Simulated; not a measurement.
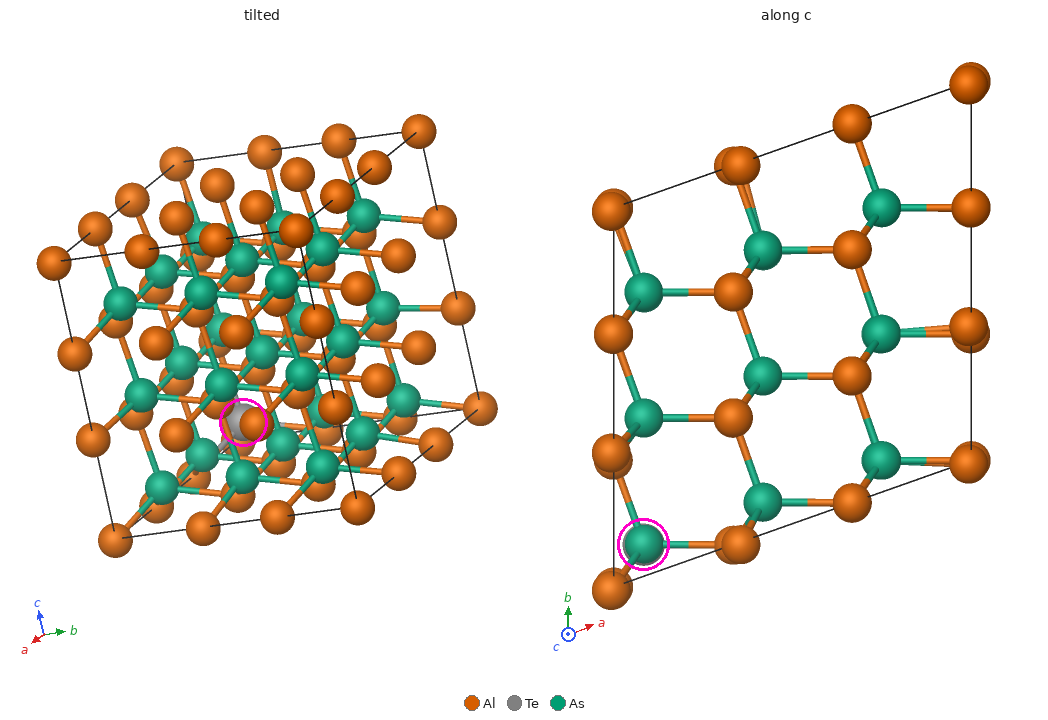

A ball-and-stick rendering, viewed slightly off an axis and along the c axis. Lines trace the edges of the simulation cell.

The cell is given by a = 12.01 Å, b = 12.01 Å, c = 12.01 Å, α = 60.00°, β = 60.00°, γ = 60.00°.

The composition is Al27TeAs26.

Q: What lattice type does the structure have?

A: Face-centred cubic.

Q: What is As bonded to?

A: Four Al in a tetrahedral arrangement at about 2.4 Å.

Q: In how many dimensions do the bonds extend?

A: The bonds build a three-dimensional framework.

The model was built from a structure as deposited in the Crystallography Open Database, repeated into a supercell with a point defect put in. The atoms were relaxed in a fixed cell with DFT, PBE, plane-wave PAW, scalar-relativistic, frozen cores.

Time and hardware: the run behind this (54 atoms in its input) took 69 s of wall time on 4 threads of AMD EPYC 9R45 (Zen 5), with a peak memory of 7.1 GiB. The host was shared, so the time is rough. The program was a development build.
